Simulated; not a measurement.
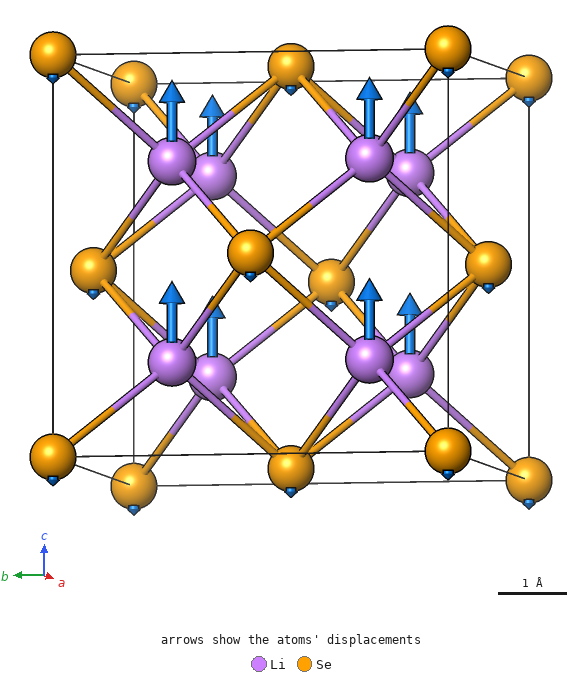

Lattice vibrations of a crystal of Li2Se relaxed at −1 GPa, space group Fm-3m (No. 225), at the zone centre. The optical levels lie at 271 (×3), 338 (×3) cm⁻¹. One mode is drawn. Displacements are drawn as blue arrows; their common scale and sign are arbitrary. The picture is a ball-and-stick view of the conventional cell (4 times the calculation's cell), seen from a free direction. Lengths and directions refer to the drawn axes.

These are results of an electronic-structure code, DFT PBEsol, scalar-relativistic, plane waves, PAW, not measurements. Settings: plane-wave cutoff 420 eV; k-point mesh 8 × 8 × 8; occupations fixed; target pressure -1 GPa; no spin polarisation.

Frequencies are those without the non-analytic (LO–TO) term.

Q: Which of these frequencies is the drawn mode's?

A: The level at 271 cm⁻¹. This is the T₁u mode (triply degenerate; one member of the set is drawn), the lowest optical level, infrared-active by symmetry. The Li sublattice moves against the Se sublattice, along c; the kinetic energy is shared as Li 85 %, Se 15 %. Its infrared intensity is 21 (D/Å)²/amu for the set. The value is the transverse one; the longitudinal partner lies at 371 cm⁻¹.

Timing: the PBEsol phonon run behind this took 1.8 min (wall time) on one thread of Arm Neoverse N1. The command was `dft run input.yaml --threads 1 --pin off --max-ram 1228MiB --backend cpu --events-out ev --progress --plain --runs-dir out`. The host was shared, and the program was a development build.
